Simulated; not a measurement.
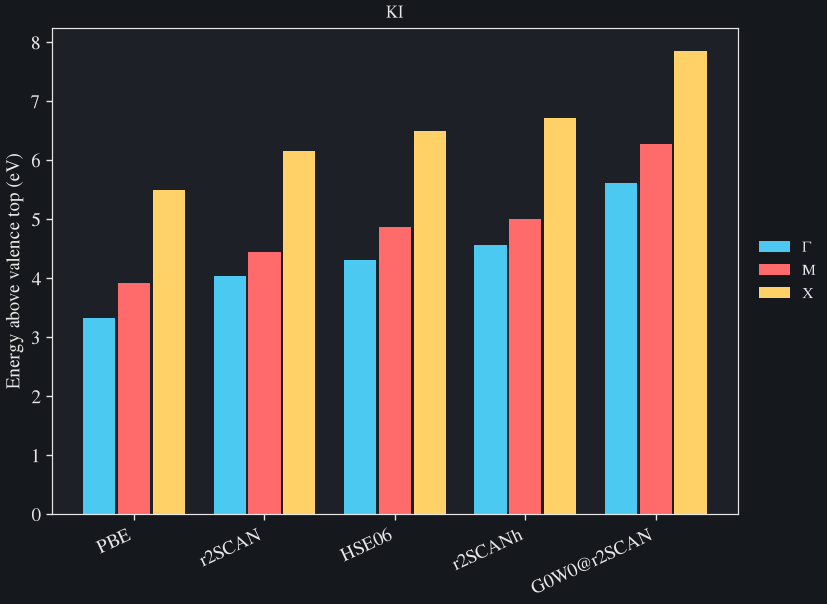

Lowest conduction level at each named k point, counted from the valence-band top at M, by several methods on one cell of CsCl-type KI, space group Pm-3m, 2 atoms in the cell, relaxed with r2SCAN; cubic a = 4.291 Å. All runs are without spin-orbit coupling and carry no moments.

| method | program | Γ (eV) | M (eV) | X (eV) |
| --- | --- | --- | --- | --- |
| PBE | unnamed code | 3.33 | 3.92 | 5.49 |
| r2SCAN | unnamed code | 4.04 | 4.45 | 6.15 |
| HSE06 | unnamed code | 4.31 | 4.87 | 6.49 |
| r2SCANh | unnamed code | 4.57 | 5.01 | 6.71 |
| G0W0@r2SCAN | unnamed code | 5.62 | 6.27 | 7.85 |

Q: What does G0W0@HSE06 give? It was run as: HSE06, built-in PAW set, 4×4×4 k mesh, 420 eV cutoff, fixed occupations, G0W0 with empty bands 297, screening cutoff 140 eV and frequency treatment contour deformation.

A: It starts from HSE06, whose row gives 4.31 eV at Γ. G0W0@HSE06 gives 5.72 eV at Γ, 6.36 eV at M and 7.96 eV at X, which is +1.41 eV from HSE06 at Γ.

Q: Does G0W0@HSE06 shift these levels rigidly from HSE06?

A: The shifts are +1.41 eV at Γ, +1.49 eV at M and +1.47 eV at X, and at points that aren't plotted +1.49 eV (R): over the named points that both runs hold, a spread of 0.08 eV on a mean of 1.47 eV, so one shift describes them well. Over all 8 corrected points, named or not, the shifts from that run's own start go from +1.41 to +1.55 eV.

Q: How do the methods rank at Γ?

A: From low to high: PBE 3.33, r2SCAN 4.04, HSE06 4.31, r2SCANh 4.57, G0W0@r2SCAN 5.62, G0W0@HSE06 5.72 eV. Too close to rank are G0W0@r2SCAN against G0W0@HSE06 (different cutoffs).

Settings. PBE: built-in PAW set, 6×6×6 k mesh, 420 eV cutoff, Fermi-Dirac smearing of 0.02 eV. r2SCAN: built-in PAW set, 6×6×6 k mesh, 500 eV cutoff, fixed occupations. HSE06: built-in PAW set, 4×4×4 k mesh, 420 eV cutoff, fixed occupations. r2SCANh: built-in PAW set, 4×4×4 k mesh, 500 eV cutoff, fixed occupations. G0W0@r2SCAN: r2SCAN, built-in PAW set, 4×4×4 k mesh, 500 eV cutoff, fixed occupations, G0W0 with empty bands 297, screening cutoff 140 eV and frequency treatment contour deformation.

These are six of the 11 methods that were run on this cell. Spin-orbit coupling is left out, which matters for I. The usual form of KI is rocksalt. r2SCAN, HSE06, r2SCANh, G0W0@r2SCAN and G0W0@HSE06: the PAW data sets were made with another functional. LDA, GGA and most meta-GGA functionals understate gaps. HSE06 and r2SCANh: the k mesh is thin for exact exchange. G0W0@r2SCAN and G0W0@HSE06: the k mesh is thin for GW. The GW values are at finite bands, cutoffs and mesh, short of the basis limit.

Time and hardware: 6 timed runs behind this (inputs of 2 atoms) needed 0.92 s to 3.3 min of wall time each (median 22 s), on 2 to 4 threads of various AMD EPYC, Arm Neoverse and Intel Xeon processors. Among them: PBE single point, 0.92 s on 4 threads; r2SCAN single point, 1.8 s on 4 threads; HSE06 single point, 21 s on 4 threads; r2SCANh single point, 22 s on 2 threads. Launch command of the longest: `dft run input.yaml --threads 2 --pin off --max-ram 3686MiB --backend cpu --events-out ev --progress --plain --runs-dir out`. The times give a sense of scale, and aren't a controlled comparison. The hosts were shared, and the program was a development build.
